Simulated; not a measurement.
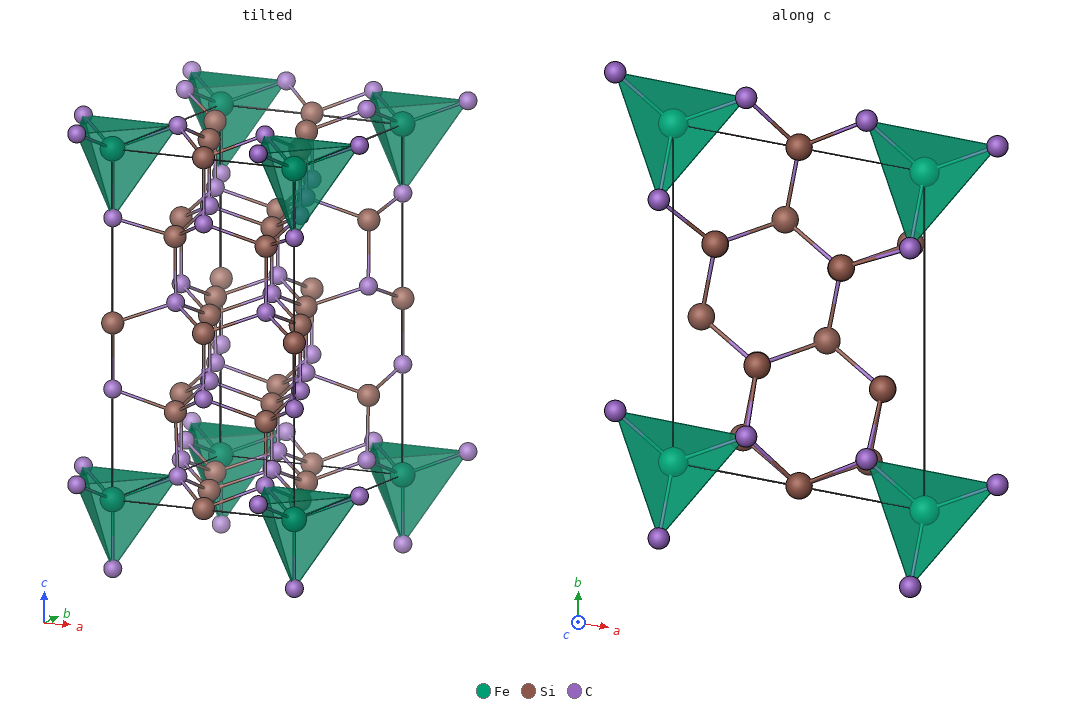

Polyhedral representation of a periodic structure, projected slightly off an axis and along the c axis. The cell (the run's own, in a reduced setting) is outlined; an atom on or near a face, edge or corner is repeated at each equivalent position. A few atoms beyond the faces are included.

The composition is FeSi₂₃C₂₄.

To which atoms is each Fe bonded?

Each Fe has four C in a tetrahedral arrangement.

What lies around Si?

Four C in a tetrahedral arrangement.

How do the bonded atoms link up through the crystal?

The bonds build a three-dimensional framework.

What are the polyhedra, and do they share corners, edges or faces?

The polyhedra are FeC4 tetrahedra; they share no atoms with one another.

The cell started as a structure as deposited in the Crystallography Open Database, repeated into a supercell with a point defect put in. The atoms were relaxed in a fixed cell with DFT, PBE, plane-wave PAW, scalar-relativistic.

The run behind this (48 atoms in its input) took 7.1 min on 4 threads of Arm Neoverse V2, with a peak memory of 3.1 GiB. The command was `dft run input.yaml --threads 4 --pin off --max-ram 8192MiB --backend cpu --events-out ev --progress --plain --runs-dir out`. The host was shared with other jobs. The program was a development build.
